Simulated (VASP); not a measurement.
# SnPd$_{3}$: 7 runs along one coordinate

System: SnPd$_{3}$ (Pm-3m, 4 atoms in the cell).
Method: Kohn-Sham DFT of a periodic cell, PBE, VASP PAW PBE potentials, recommended, no spin polarisation (VASP 6.6.1).

The 7 runs differ only in the geometry, by an even scaling of the cell at fixed fractional positions. The structure derives from an entry of the Crystallography Open Database.

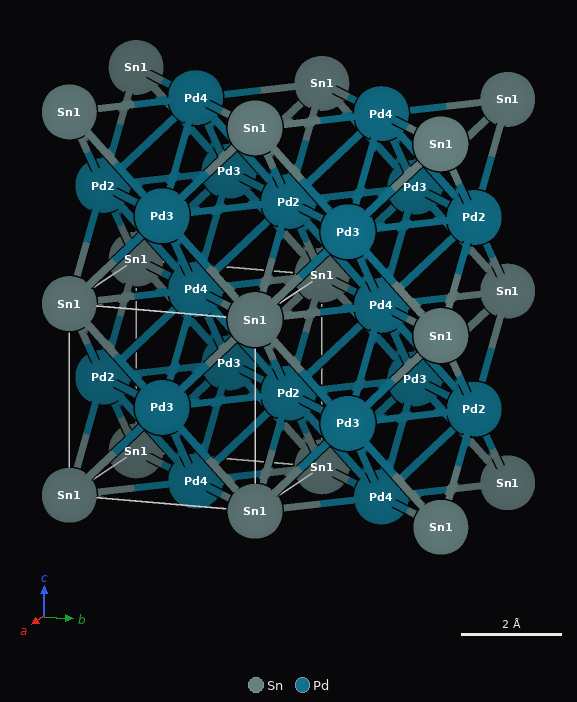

Figure 1. The structure of run 4 (ball-and-stick view of the cell of the calculation, repeated 1 × 2 × 2, seen slightly off an axis; atoms are numbered from 1 in the order of the input).

### INCAR of run 4
```
PREC = Accurate
ENCUT = 520
EDIFF = 1E-7
ISMEAR = -1
SIGMA = 0.05
LREAL = F
LASPH = T
NELM = 80
ALGO = Normal
ISIF = 2
LWAVE = F
LCHARG = F
GGA = PE
NBANDS = 30
```

### KPOINTS of run 4
```
Automatic mesh
0
Gamma
  7 7 7
```

### POSCAR of run 4
```
SnPd3
1.0
    3.9670000000      0.0000000000      0.0000000000
    0.0000000000      3.9670000000      0.0000000000
    0.0000000000      0.0000000000      3.9670000000
Sn Pd
1 3
Direct
    0.0000000000      0.0000000000      0.0000000000
    0.5000000000      0.0000000000      0.5000000000
    0.0000000000      0.5000000000      0.5000000000
    0.5000000000      0.5000000000      0.0000000000
```

Command:
```bash
cat potpaw_PBE.64/Sn_d/POTCAR potpaw_PBE.64/Pd/POTCAR > POTCAR
mpirun -np 1 vasp_std > vasp.out
```

Run 5 has the same physical settings and fractional positions; its lattice vectors (Å) are:
```
   3.993272    0.000000    0.000000
   0.000000    3.993272    0.000000
   0.000000    0.000000    3.993272
```

### Results, with one run withheld

| run | volume per atom (Å³) | free energy per atom, from the lowest run given (meV) | pressure (GPa) |
| --- | --- | --- | --- |
| 1 | 14.671 | 119.01 | 23.80 |
| 2 | 14.983 | 77.83 | 18.39 |
| 3 | 15.295 | 46.55 | 13.60 |
| 4 | 15.607 | 24.10 | 9.36 |
| 5 | 15.919 | ? | ? |
| 6 | 16.232 | 1.67 | 2.27 |
| 7 | 16.544 | 0.00 | −0.67 |

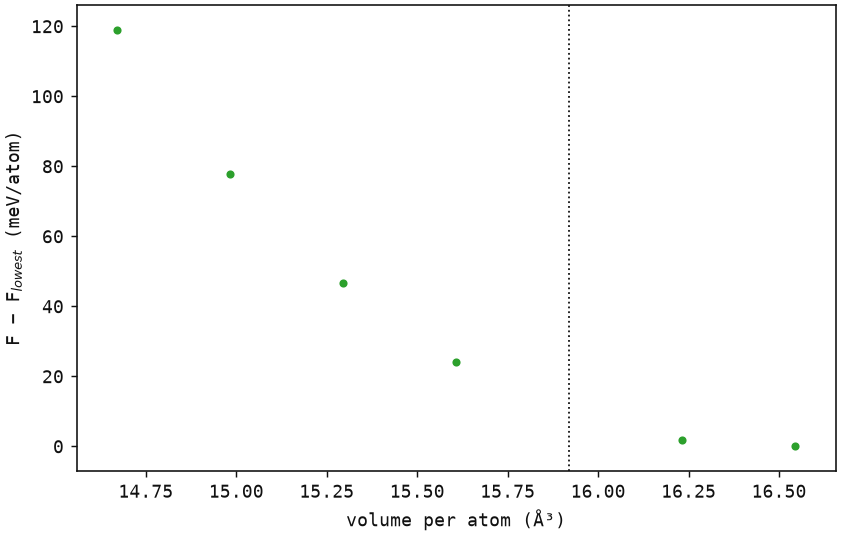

Figure 2. Free energy per atom of the runs given; the dotted line marks run 5.

What should run 5 give?

A cubic polynomial in V^(−2/3) (the Birch–Murnaghan form), fitted to the 6 runs given, misses them by at most 0.02 meV per atom. With x = V^(−2/3) − 0.16064 Å⁻², it reads F = 28.776 + 9438.2 x + 7.9206e+05 x² + 3.4527e+06 x³ (meV per atom). At run 5 it gives 9.44 meV per atom, and the run itself gives 9.43. The slope of the fit gives a pressure −dF/dV of 5.69 GPa there, and the run prints 5.60 GPa. The two needn't agree exactly: the fit is approximate, and the printed stress carries an error of its own. The fit has its minimum at 16.478 Å³ per atom, where V d²F/dV² gives 150 GPa: the bulk modulus at this level, since symmetry fixes the shape and the positions.

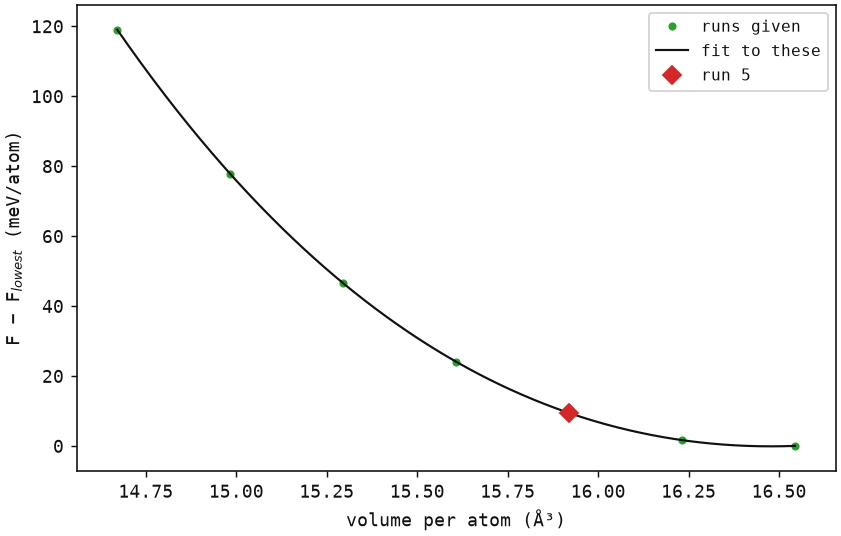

Figure 3. The fit and the withheld run.

### OSZICAR and lines of OUTCAR (run 5)
```
N       E                     dE             d eps       ncg     rms          rms(c)
DAV:   1     0.398480427557E+03    0.39848E+03   -0.21179E+04  1260   0.198E+03
DAV:   2     0.147250859525E+02   -0.38376E+03   -0.36433E+03  1250   0.515E+02
DAV:   3    -0.210939853932E+02   -0.35819E+02   -0.34896E+02  1350   0.129E+02
DAV:   4    -0.221050102213E+02   -0.10110E+01   -0.10099E+01  1362   0.218E+01
DAV:   5    -0.221387292826E+02   -0.33719E-01   -0.33718E-01  1612   0.404E+00    0.116E+01
DAV:   6    -0.215818666752E+02    0.55686E+00   -0.19063E+00  1338   0.103E+01    0.563E+00
DAV:   7    -0.214985079612E+02    0.83359E-01   -0.15343E-01  1636   0.416E+00    0.323E+00
DAV:   8    -0.214768071236E+02    0.21701E-01   -0.59014E-02  1414   0.181E+00    0.485E-01
DAV:   9    -0.214753288289E+02    0.14783E-02   -0.45599E-03  1548   0.745E-01    0.806E-02
DAV:  10    -0.214753283035E+02    0.52544E-06   -0.19883E-04  1370   0.105E-01    0.261E-02
DAV:  11    -0.214753288764E+02   -0.57296E-06   -0.15051E-05  1650   0.389E-02    0.737E-03
DAV:  12    -0.214753288262E+02    0.50194E-07   -0.12997E-06  1518   0.105E-02    0.226E-03
DAV:  13    -0.214753290084E+02   -0.18219E-06   -0.10348E-07   768   0.333E-03    0.556E-04
DAV:  14    -0.214753289677E+02    0.40741E-07   -0.17595E-08   726   0.152E-03
   1 F= -.21475329E+02 E0= -.21471638E+02  d E =-.738129E-02
[... from OUTCAR:]
  free energy    TOTEN  =       -21.47532897 eV
  energy without entropy =      -21.46794768  energy(sigma->0) =      -21.47163832
 E-fermi :  10.6448     XC(G=0): -12.8250     alpha+bet :-17.2771
  free  energy   TOTEN  =       -21.4753289677 eV
  energy  without entropy=      -21.4679476816  energy(sigma->0) =      -21.47163832
```

Wall time of the runs with 4 atoms in the input: PBE equation of state (6 runs), 23 to 36 s each; PBE single point, 30 s. They ran on one MPI rank of Intel Xeon Platinum 8488C (Sapphire Rapids). Each time covers all that its run computed. The hosts were shared with other jobs.
